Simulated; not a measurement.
## Ta$_{4}$N$_{3}$: geometry relaxation (part 1 of 2)

Ta$_{4}$N$_{3}$ (slab, 7 atoms in the cell), computed with DFT r2SCAN, scalar-relativistic, plane waves, PAW, no spin polarisation.

The structure derives from an entry of the Crystallography Open Database. The input holds or restrains some coordinates. It belongs to a series of runs on one base structure; here: clean slab, lower half held.

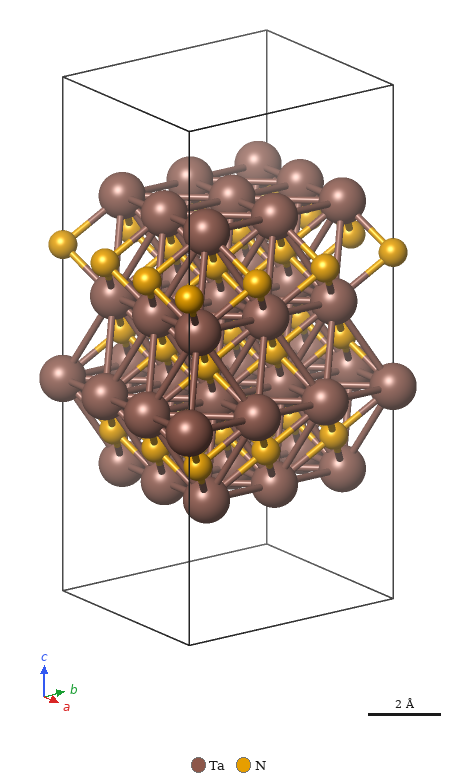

*The input geometry (ball-and-stick view of the 3 × 3 repeat of the cell, with the vacuum cut short, seen slightly off an axis). An atom can appear more than once, as a periodic image.*

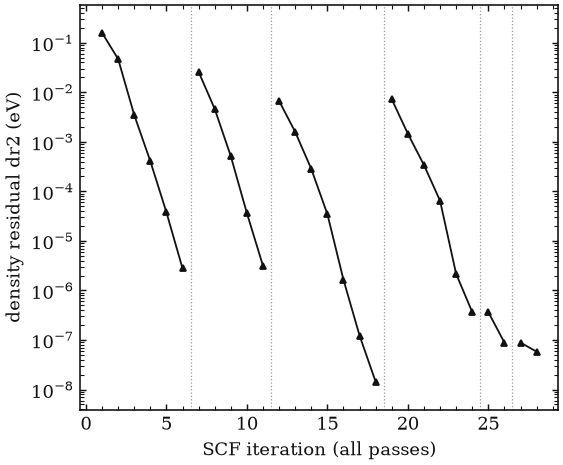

*Convergence of the self-consistent field: density residual dr2 against the SCF iteration. Dotted lines part the SCF passes that the log prints in full.*

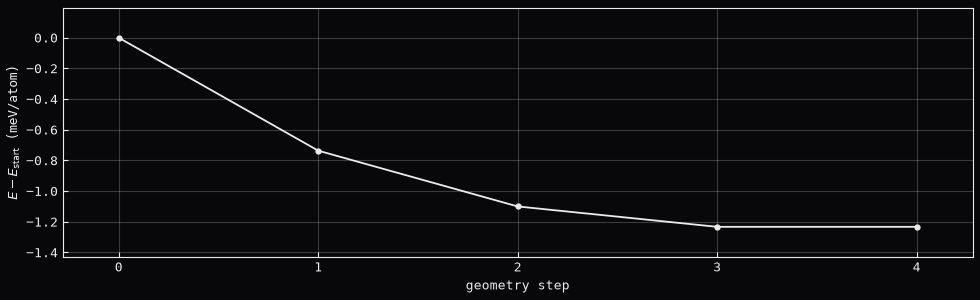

*Progress of the restrained relaxation, step by step (the first geometry is step 0 here and step 1 in the log).*

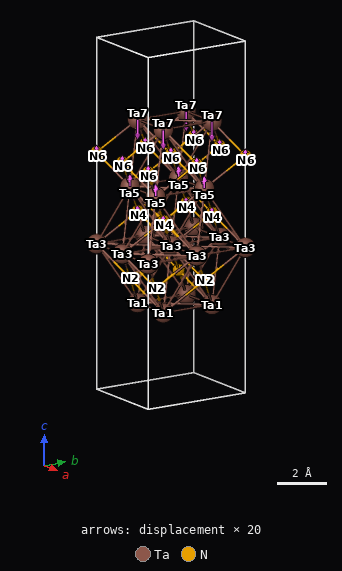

*The starting structure with the displacements as pink arrows, magnified 20 times (ball-and-stick view of the 2 × 2 repeat of the cell, with the vacuum cut short, seen slightly off an axis).*

The atom that moves furthest is Ta7 (0.044 Å). By element the largest moves are Ta 0.044 Å, N 0.016 Å. The cell stays as it was. Among the contacts that change: Ta5–Ta7 3.109 → 3.050 Å, N6–Ta7 2.198 → 2.164 Å, Ta3–Ta5 3.109 → 3.132 Å, N4–Ta5 2.198 → 2.207 Å. After 4 geometry steps the energy has fallen by 1.2 meV per atom. The largest force component left free by the constraints goes from 0.3 to 0.029 eV/Å. (Atoms are counted from 1 in the order of the input.)

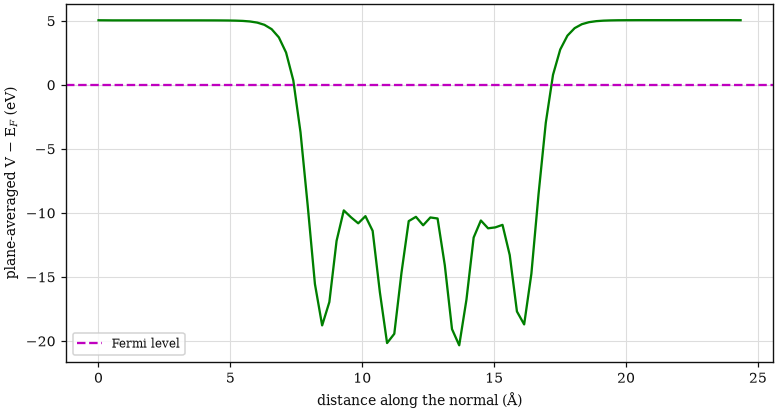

*Plane average of the electrostatic potential energy of an electron across the cell, from the Fermi level.*

The vacuum level lies 5.06 eV above the Fermi level.

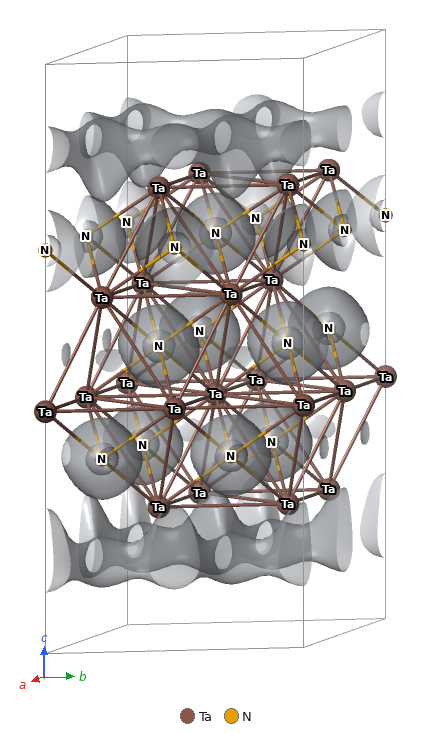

*Isosurface of the electron localisation function at 0.6 (grey), seen slightly off an axis. Only the valence region is drawn (cores and ρ < 0.01 e/Å³ removed). Sticks mark near contacts.*

Along the contacts the grid gives the following. Ta–N (2.16 Å): the ELF peaks at about 0.80 in the valence shell of N, 0.6 Å from its nucleus, and drops to about 0.15 between the two atoms; a polar contact without a shared pair, in a metal. Ta–Ta (3.05 Å): the ELF is about 0.25 at the midpoint (no localised pair between them). In a PAW calculation such maps are meaningful between the atoms, not at the nuclei.

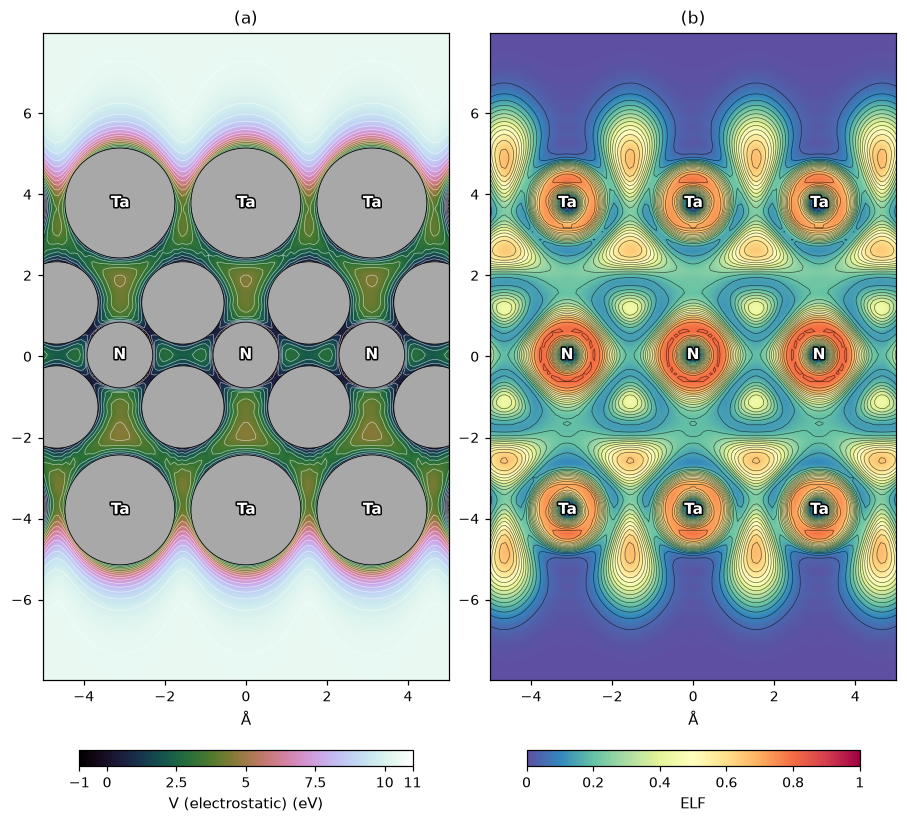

*(a) electrostatic potential energy of an electron; (b) electron localisation function on the (11̄0) plane of the calculation cell, a cut from vacuum to vacuum. Grey discs, where drawn, cover atomic cores.*

The section cuts through Ta and N sites. Ta–Ta (3.11 Å): the ELF is about 0.30 at the midpoint (no shared electron pair). The strong features right at Ta lie inside the PAW spheres (semicore, d or f shells) and say nothing about bonding.

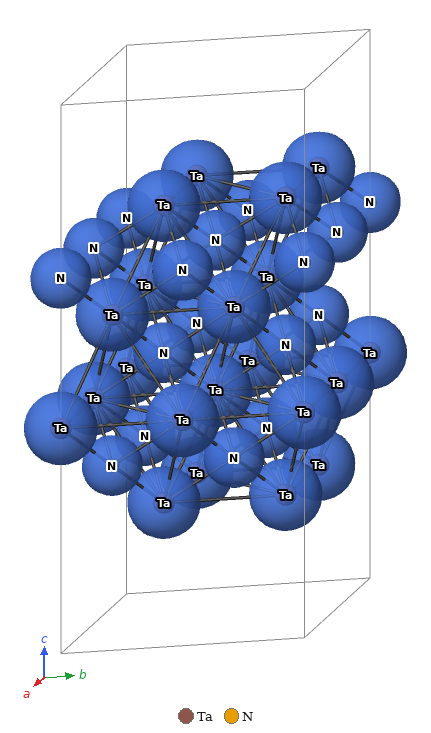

*Isosurface of the valence pseudo-density at 1 e/Å³ (blue), seen slightly off an axis. Sticks mark near contacts.*

At this value the density breaks into separate islands; it holds about 60 % of the electrons treated as valence (semicore included). It is pinched off along the Ta–N (2.16 Å), Ta–Ta (3.05 Å), Ta–N (2.21 Å) and Ta–Ta (3.11 Å) contacts. On the grid the lowest density along these lines, outside the cores, is 0.59 e/Å³ (Ta–N, 2.16 Å), 0.25 e/Å³ (Ta–Ta, 3.05 Å), 0.52 e/Å³ (Ta–N, 2.21 Å) and 0.23 e/Å³ (Ta–Ta, 3.11 Å).

The input that produced these results follows, with the program's output.

**The input**
```yaml
crystal:
  lattice:
    - [3.1088180366, 0.0, 0.0]
    - [-1.5544090183, 2.6923153954, 0.0]
    - [0.0, 0.0, 24.6150178928]
  atoms:
    - { symbol: Ta, position: [0.3333333333, 0.6666666667, 0.3453176446] }
    - { symbol: "N", position: [0.6666666667, 0.3333333333, 0.3968784297] }
    - { symbol: Ta, position: [0.0, 0.0, 0.4484392149] }
    - { symbol: "N", position: [0.3333333333, 0.6666666667, 0.5] }
    - { symbol: Ta, position: [0.6666666667, 0.3333333333, 0.5515607851] }
    - { symbol: "N", position: [0.0, 0.0, 0.6031215703] }
    - { symbol: Ta, position: [0.3333333333, 0.6666666667, 0.6546823554] }
basis:
  ecutwfc: 500
kpoints:
  mp_grid: { grid: [9, 9, 1] }
hamiltonian:
  xc: r2scan
scf:
  occupations: { method: gaussian, width: 0.1 }
output:
  forces: true
  eigenvalues: true
  write_density: true
  write_potential: true
  elf: true
  volumetric_format: npy
relax:
  adjacent_minimum: "off"
  f_tol: 0.03
  max_steps: 70
  constraints: [{ sites: [0, 1, 2] }]
efield:
  axis: 3
  dipole_correction: true
  ramp_width: 0.04
```

Command:
```bash
dft run input.yaml --threads 2 --pin off --max-ram 5120MiB --backend cpu --events-out ev --progress --plain --runs-dir out
```

**What the program printed**
```
Engine: dft, x86_64-unknown-linux-gnu
Pseudopotentials: kind: paw
Pseudopotential: Ta, paw, valence charge 13, recommended cutoff 500 eV (meta_gga), Ta.paw
Pseudopotential: N, paw, valence charge 5, recommended cutoff 500 eV (meta_gga), N.paw
Functional definition: r2SCAN
  parameter k0 = 0.174
  parameter k1 = 0.065
  parameter a1 = 4.9479
  exchange = r2scan_x(k0 = k0, k1 = k1, a1 = a1)
  correlation = r2scan_c
Crystal: 7 atoms, lattice volume = 206.026 Å³
Basis set: ecut = 500 eV, 5237 PW (Γ), exchange–correlation on 96×96×720 points (64 copies of the dense FFT grid, shifted against one another)
Bands: 41, of which v1, the nominal top of the filled ones, is band 34 counted from 1 (33 counted from 0)
Symmetry: 6 space group operations
k-points: 12 of 81 (time reversal used)
Non-local potential: Ta, projectors of the file, l = 0: 3, l = 1: 2, l = 2: 2, l = 3: 1
Non-local potential: N, projectors of the file, l = 0: 2, l = 1: 2, l = 2: 1
PAW form: soft (Blöchl's): semilocal exchange-correlation on the pseudo side does not see the compensation charge
PAW frozen core: Ta, regenerated for the run's functional (the file was generated under x = pbe(κ = 0.804, μ = 0.2195149727645171), c = pbe(β = 0.06672455060314922))
PAW frozen core: N, regenerated for the run's functional (the file was generated under x = pbe(κ = 0.804, μ = 0.2195149727645171), c = pbe(β = 0.06672455060314922))
PAW one-centre angular grid: Ta, 590 points (default); XC on 160 Gauss nodes
PAW one-centre angular grid: N, 302 points (default); XC on 160 Gauss nodes
Initial density: superposition of atomic densities (neutral atoms: chi_scale 0, normalization atom), corrected by the library's trained network
Initial wavefunctions: pseudopotential atomic-orbital guess
Functional: x = r2scan, c = r2scan; τ floored in thin density (d = 2e-4 eV/Å³)
SCF iter   1: F=—  HF=-40934.509426 eV  |F-HF|=—  |Δ(HF+E_count)|=         —  Δρ=7.37e-3  dr2=1.59e-1  dr2_τ=4.07e-1  ethr=1.77e-3  p=0.000 e·Å  D=1.69e-13 V/Å  ΔV_dip=-0.00 eV  dr2_dipole=5.32e-7  V_vac-E_F(+/−)=5.47/5.47 eV  ⟨swp⟩=8.6  Hψ=2552  notcnv=0
efield: sawtooth ramp at fractional position 0.9800 (placed from the atoms, in the widest stretch of the axis that holds none; the zero of the levels goes with the place), width 0.0400; the density the first Hamiltonian is built on has a dipole p = 0.000 e·Å; the dipole correction subtracts the counter field D = 1.69e-13 V/Å, which shifts the + side's vacuum level by -0.00 eV against the − side's; the planar-averaged density in the ramp window peaks in size at 1.2e-5 e/Å³
preconditioner: auto → LDOS  [metal: Δε(μ)=0.056 eV  Ē_g=9.055 eV  σ=0.100 eV  W_gap=0.31  n_scr=16 (ndim 8)  ℏωp=15.3 eV  f_vac=0.520  D(μ)=4.49/eV (n_scr^D=14)  β→1.0]
SCF iter   2: F=—  HF=-40934.699941 eV  |F-HF|=—  |Δ(HF+E_count)|=   1.91e-1  Δρ=3.65e-3  dr2=4.70e-2  dr2_τ=1.73e-3  ethr=2.37e-4  p=-0.000 e·Å  D=-2.80e-5 V/Å  ΔV_dip=0.00 eV  dr2_dipole=9.72e-7  V_vac-E_F(+/−)=5.03/5.03 eV  ⟨swp⟩=3.1  Hψ=1230  notcnv=0  defer=18
SCF iter   3: F=—  HF=-40934.697021 eV  |F-HF|=—  |Δ(HF+E_count)|=   2.92e-3  Δρ=1.09e-3  dr2=3.49e-3  dr2_τ=2.94e-4  ethr=7.01e-5  p=-0.000 e·Å  D=-3.79e-6 V/Å  ΔV_dip=0.00 eV  dr2_dipole=1.39e-7  V_vac-E_F(+/−)=5.10/5.10 eV  ⟨swp⟩=2.2  Hψ=887  notcnv=0  defer=18
SCF iter   4: F=—  HF=-40934.697367 eV  |F-HF|=—  |Δ(HF+E_count)|=   3.46e-4  Δρ=3.66e-4  dr2=4.08e-4  dr2_τ=5.46e-5  ethr=5.21e-6  p=-0.000 e·Å  D=-2.50e-6 V/Å  ΔV_dip=0.00 eV  dr2_dipole=1.42e-8  V_vac-E_F(+/−)=5.07/5.07 eV  ⟨swp⟩=3.2  Hψ=1008  notcnv=0  defer=18
SCF iter   5: F=—  HF=-40934.697312 eV  |F-HF|=—  |Δ(HF+E_count)|=   5.58e-5  Δρ=7.47e-5  dr2=3.79e-5  dr2_τ=1.92e-6  ethr=6.10e-7  p=-0.000 e·Å  D=-4.43e-7 V/Å  ΔV_dip=0.00 eV  dr2_dipole=2.57e-9  V_vac-E_F(+/−)=5.07/5.07 eV  ⟨swp⟩=2.5  Hψ=869  notcnv=0  defer=18
SCF iter   6: F=-40934.697319 eV  HF=-40934.697320 eV  |F-HF|=1.18e-6  |Δ(HF+E_count)|=   8.65e-6  Δρ=2.94e-5  dr2=2.80e-6  dr2_τ=3.55e-7  ethr=3.36e-8  p=-0.000 e·Å  D=-7.86e-8 V/Å  ΔV_dip=0.00 eV  dr2_dipole=3.00e-10  V_vac-E_F(+/−)=5.07/5.07 eV  ⟨swp⟩=24.4  Hψ=6158  notcnv=0
SCF 1 converged in 6 iterations: F = -40934.697319 eV  dr2 = 2.80e-6
  Residual-converged pass: ⟨swp⟩=1.0  Hψ=540  notcnv=0  max |occ|·‖R‖ = 7.0e-9 eV (tolerance 1.0e-8 eV)  dr2=2.80e-6  dr2_τ=3.55e-7  dr2_onsite=4.16e-8  max |Δocc| = 1.5e-10
  greatest PAW one-centre occupation: 0.998 electrons in one spin orbital (limit 2), on the Ta atom at site 4 (counted from 0), in its partial waves of l = 0
relax step   1: F+E_penalty+E_count = -40934.69731912 eV  Δ(F+E_penalty+E_count) = +0.000e0 eV  max|allowed force component| = 2.975e-1 eV/Å  Δτ_max = 0.0000 Å  (6 SCF iters, dr2 threshold 2.25e-5 eV, accepted)
Initial density: handed on by an earlier stage of this run
Initial wavefunctions: those handed on with the density
iter 1 solved again at ethr=4.24e-5 eV; its pass at ethr=3.10e-3 eV (dr2=2.84e-2 eV) is discarded
SCF iter   1: F=—  HF=-40934.659553 eV  |F-HF|=—  |Δ(HF+E_count)|=         —  Δρ=1.64e-3  dr2=2.59e-2  dr2_τ=1.13e-1  ethr=4.24e-5  p=-0.000 e·Å  D=-9.59e-8 V/Å  ΔV_dip=0.00 eV  dr2_dipole=1.16e-3  V_vac-E_F(+/−)=5.07/5.07 eV  ⟨swp⟩=2.2  Hψ=1497  notcnv=0  defer=17
efield: sawtooth ramp at fractional position 0.9800 (handed on by an earlier solve), width 0.0400; the density the first Hamiltonian is built on has a dipole p = -0.000 e·Å; the dipole correction subtracts the counter field D = -9.59e-8 V/Å, which shifts the + side's vacuum level by +0.00 eV against the − side's; the planar-averaged density in the ramp window peaks in size at 2.4e-6 e/Å³
preconditioner: auto → LDOS  [metal: Δε(μ)=0.008 eV  Ē_g=9.006 eV  σ=0.100 eV  W_gap=0.05  n_scr=16 (ndim 8)  ℏωp=15.3 eV  f_vac=0.524  D(μ)=5.15/eV (n_scr^D=16)  β→1.0]
SCF iter   2: F=—  HF=-40934.703461 eV  |F-HF|=—  |Δ(HF+E_count)|=   4.39e-2  Δρ=1.09e-3  dr2=4.62e-3  dr2_τ=2.28e-4  ethr=3.86e-5  p=0.002 e·Å  D=1.32e-3 V/Å  ΔV_dip=-0.03 eV  dr2_dipole=4.65e-4  V_vac-E_F(+/−)=5.03/5.06 eV  ⟨swp⟩=2.3  Hψ=811  notcnv=0  defer=17
SCF iter   3: F=—  HF=-40934.702432 eV  |F-HF|=—  |Δ(HF+E_count)|=   1.03e-3  Δρ=2.92e-4  dr2=5.14e-4  dr2_τ=4.08e-5  ethr=6.90e-6  p=0.000 e·Å  D=1.98e-4 V/Å  ΔV_dip=-0.00 eV  dr2_dipole=1.66e-6  V_vac-E_F(+/−)=5.06/5.06 eV  ⟨swp⟩=2.9  Hψ=819  notcnv=0  defer=17
SCF iter   4: F=—  HF=-40934.702470 eV  |F-HF|=—  |Δ(HF+E_count)|=   3.79e-5  Δρ=6.23e-5  dr2=3.64e-5  dr2_τ=8.25e-7  ethr=7.68e-7  p=-0.000 e·Å  D=-1.10e-5 V/Å  ΔV_dip=0.00 eV  dr2_dipole=1.24e-6  V_vac-E_F(+/−)=5.06/5.06 eV  ⟨swp⟩=2.0  Hψ=687  notcnv=0  defer=17
SCF iter   5: F=-40934.702472 eV  HF=-40934.702474 eV  |F-HF|=2.30e-6  |Δ(HF+E_count)|=   4.54e-6  Δρ=2.35e-5  dr2=3.15e-6  dr2_τ=1.03e-7  ethr=8.26e-9  p=-0.000 e·Å  D=-7.16e-5 V/Å  ΔV_dip=0.00 eV  dr2_dipole=2.73e-7  V_vac-E_F(+/−)=5.06/5.06 eV  ⟨swp⟩=23.9  Hψ=6041  notcnv=0
SCF 2 converged in 5 iterations: F = -40934.702472 eV  dr2 = 3.15e-6
  Residual-converged pass: ⟨swp⟩=1.0  Hψ=540  notcnv=0  max |occ|·‖R‖ = 7.0e-9 eV (tolerance 1.0e-8 eV)  dr2=3.15e-6  dr2_τ=1.03e-7  dr2_onsite=2.41e-8  max |Δocc| = 7.9e-11
relax step   2: F+E_penalty+E_count = -40934.70247212 eV  Δ(F+E_penalty+E_count) = -5.153e-3 eV  max|allowed force component| = 1.107e-1 eV/Å  Δτ_max = 0.0374 Å  (5 SCF iters, dr2 threshold 5.53e-6 eV, accepted)
```

Cost: a run of the r2SCAN relaxation behind this (7 atoms in its input) needed 36 s (wall time) on 2 threads of Intel Xeon 6975P-C (Granite Rapids), with a peak memory of 0.93 GiB. The host was shared with other jobs. The program was a development build.
